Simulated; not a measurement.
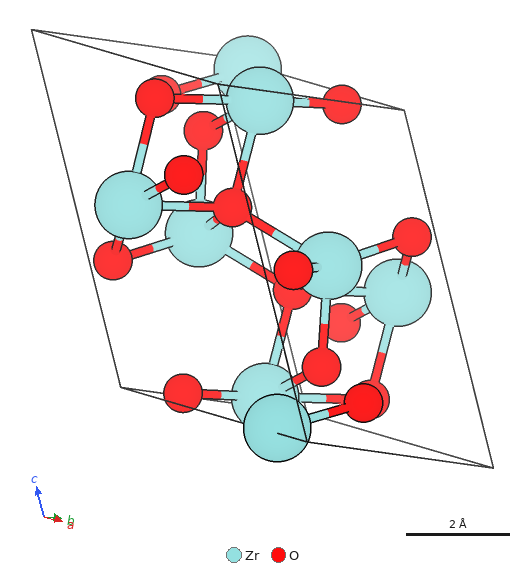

Starting structure of a defect cell of composition Zr₈O₁₅. A ball-and-stick model of the cell of the calculation, seen from a free direction.

Atoms near the defect were shaken at random by about 0.03 Å in each direction, so part of the fall in energy undoes that.

All numbers below come from DFT PBE, scalar-relativistic, plane waves, PAW.

Settings: plane-wave cutoff 420 eV; k-point mesh 2 × 2 × 2; occupations gaussian; smearing width 0.02 eV; mesh shifted by (0.5, 0.5, 0.5); collinear spin; atoms relaxed in a fixed cell; force threshold 0.03 eV/Å; at most 40 steps.

```
Zr O
1.0
    -4.29744    0.00000   -5.29176
     5.18957    5.24208   -0.01199
     5.18957   -5.24208   -0.01199
Zr O
8 15
Cartesian
  3.9686 -0.2656 -1.1369
  9.1354 -0.2296 -1.1346
  4.3919 -2.3915 -3.7745
  4.3919 2.8506 -3.7745
  1.6917 -2.8404 -1.5646
  1.6898 2.3915 -1.5412
  -3.0537 0.2296 -4.1811
  2.1058 0.3076 -4.2088
  0.4711 0.9103 -0.7963
  0.9171 -3.5313 -3.4482
  0.9171 1.7108 -3.4482
  -1.4701 1.3459 -5.1686
  3.7194 1.3459 -5.1805
  2.8083 -1.2751 -2.7871
  2.8083 3.9670 -2.7871
  3.2734 -3.9670 -2.5287
  3.2734 1.2751 -2.5287
  2.3622 -1.3459 -0.1352
  7.5518 -1.3459 -0.1472
  5.1646 -1.7108 -1.8675
  5.1646 3.5313 -1.8675
  5.6106 -0.9103 -4.5194
  0.4211 -0.9103 -4.5074
```

**Predict the outcome.**

The energy falls by 0.175 eV per cell of the calculation in 4 geometry steps. Largest force component: 1.4 eV/Å at the start, 0.025 eV/Å at the end. The atom that moves furthest is Zr8 (0.098 Å along [−1 −2 2]). Largest moves by element: Zr 0.098 Å, O 0.091 Å. The lattice vectors keep their values. Among the contacts that change: Zr5–O13 2.292 → 2.195 Å, Zr3–Zr8 3.564 → 3.478 Å, Zr8–O14 2.241 → 2.160 Å, Zr8–O11 1.990 → 2.044 Å. Among the angles between lasting bonds that change: O11–Zr8–O13 106.3° → 100.8°, Zr5–O13–Zr8 100.6° → 105.4°, O14–Zr8–O23 86.1° → 89.8°. The program noted that the starting moments weren't kept. The run took 45 s on 8 threads of Arm Neoverse V1, with other jobs on the host, peak memory 1.5 GiB.

After the run, drawn alike:

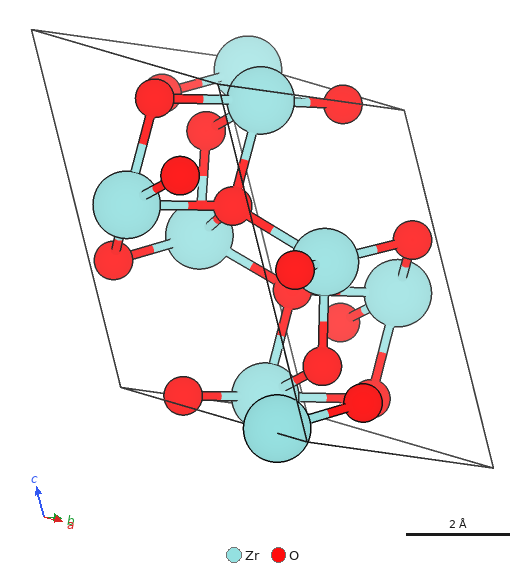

Limits of the set-up: the periodic images lie only 6.8 Å apart, so the values are limited by the cell's size.
